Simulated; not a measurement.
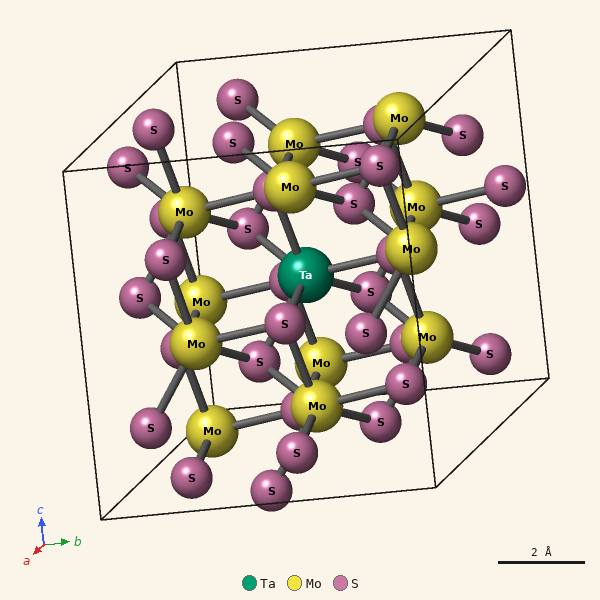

Drawn in the ball-and-stick manner and seen slightly off an axis. The lines enclose the supercell; boundary atoms appear with their images. The host is MoS$_{2}$, in a cell of 39 sites, and the cell is neutral.

Q: Describe the defect.

A: Tantalum on a molybdenum site (a substitutional impurity). It is bonded to six S in a trigonal prismatic arrangement at about 2.4 Å. Some metal-metal contacts may not be counted.

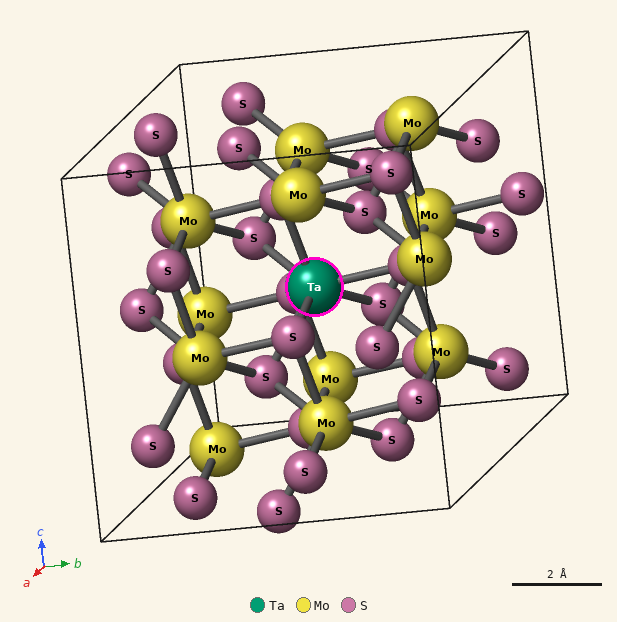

The same cell with a ring at the defect's site.

The atoms were relaxed in the host's cell with DFT PBE, scalar-relativistic, plane waves, PAW.

Cost: the PBE relaxation behind this (39 atoms in its input) took 44 min of wall time on 4 threads of Arm Neoverse N1, with a peak memory of 3.8 GiB. The machine was shared, and the program was a development build.
